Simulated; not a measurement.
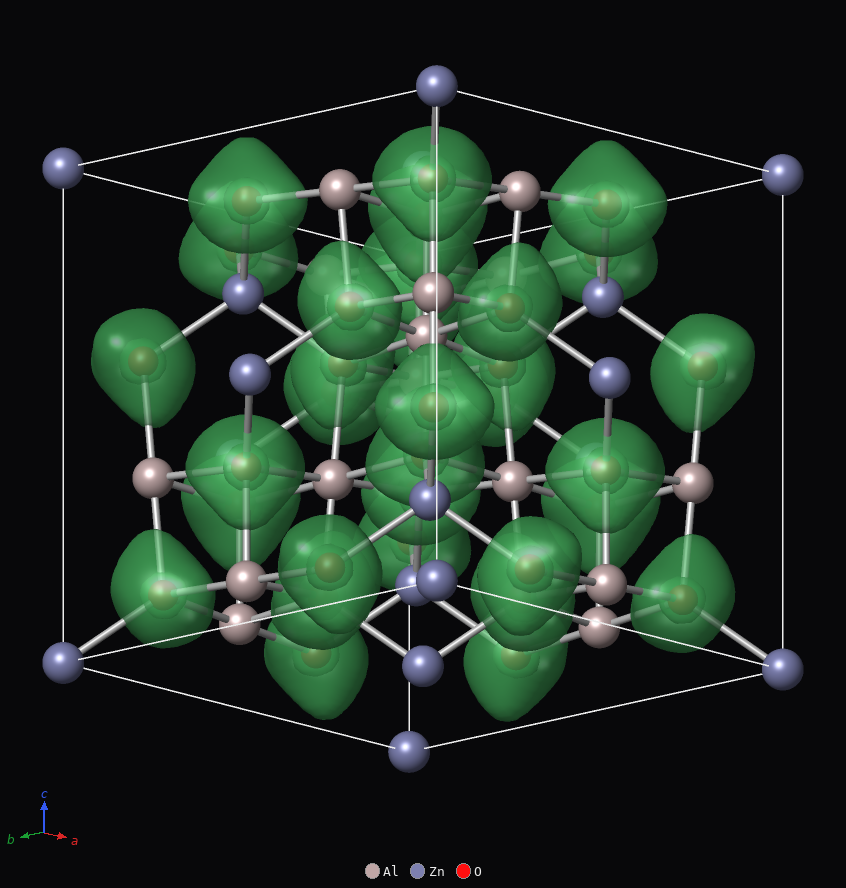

The picture shows: Al2ZnO4. Isosurface of the electron localisation function at 0.7 (green), seen at an oblique angle. Core shells and regions of very low density are left out. Sticks mark near contacts.

Space group Fd-3m; started from the measured structure prototype, which need not be the ambient phase.

Method: DFT, PBEsol, plane waves, PAW.

Question: Describe the localisation domains.

Answer: At this value the surface marks out 32 regions on O in which the atom's valence shell and bonds are merged, counted in one cell of 56 atoms. Regions shared between cells count once.

Values along some short contacts:
Al–O (1.92 Å): the ELF peaks at about 0.85 in the valence shell of O, 0.7 Å from its nucleus, and is about 0.80 at the midpoint. Zn–O (1.95 Å): the ELF peaks at about 0.85 in the valence shell of O, 0.6 Å from its nucleus, and is about 0.25 at the midpoint (no shared electron pair shows on this line).

Question: Does the calculation give a band gap?

Answer: It is gapped, with a Kohn–Sham gap of 4.0 eV on the k-point mesh, an upper bound to the gap of this method.

The PBEsol relaxation behind this (14 atoms in its input) needed 9.3 s (wall time) on 8 threads of Arm Neoverse V2, with a peak memory of 0.71 GiB. Command: `dft run input.yaml --threads 8 --pin off --max-ram 20275MiB --backend cpu --events-out ev --progress --plain --runs-dir out`. The host was shared, so the time is rough. The program was a development build.
